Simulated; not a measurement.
Start from this file.

```
Ti
1.0
     3.01440    0.00000    0.00000
     0.00000    3.01440    0.00000
     0.00000    0.00000    3.85700
Ti
2
Cartesian
  0.0000 0.0000 0.0000
  1.5072 1.5072 1.9285
```

### Characterise the structure given above.

The element is titanium. Space group I4/mmm (No. 139), lattice body-centred tetragonal. The cell holds two atoms. Ti sits among twelve Ti in a cuboctahedral arrangement at 2.87 to 3.01 Å. The bonds build a three-dimensional framework.

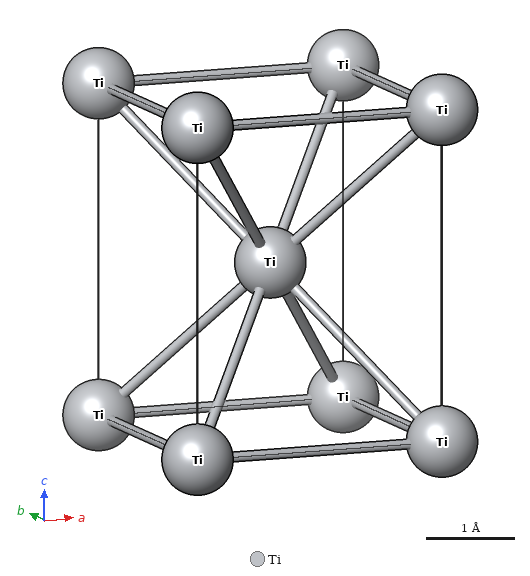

An orthographic ball-and-stick view of the structure, slightly off an axis. The conventional unit cell is outlined; an atom on or near a face, edge or corner is repeated at each equivalent position.

It goes back to a structure as deposited in the Crystallography Open Database. The cell was then strained or its atoms displaced on purpose. It went into a calculation with the program.

At this level of theory the run's own cell isn't at rest (stretched, at -5 GPa), so its distances can differ from those at equilibrium, the more so the softer the solid.

Timing: the PBEsol single point behind this took 4 s of wall time on one thread of Intel Xeon Platinum 8488C (Sapphire Rapids), with a peak memory of 0.46 GiB. The host was shared, so the time is rough. The program was a development build.
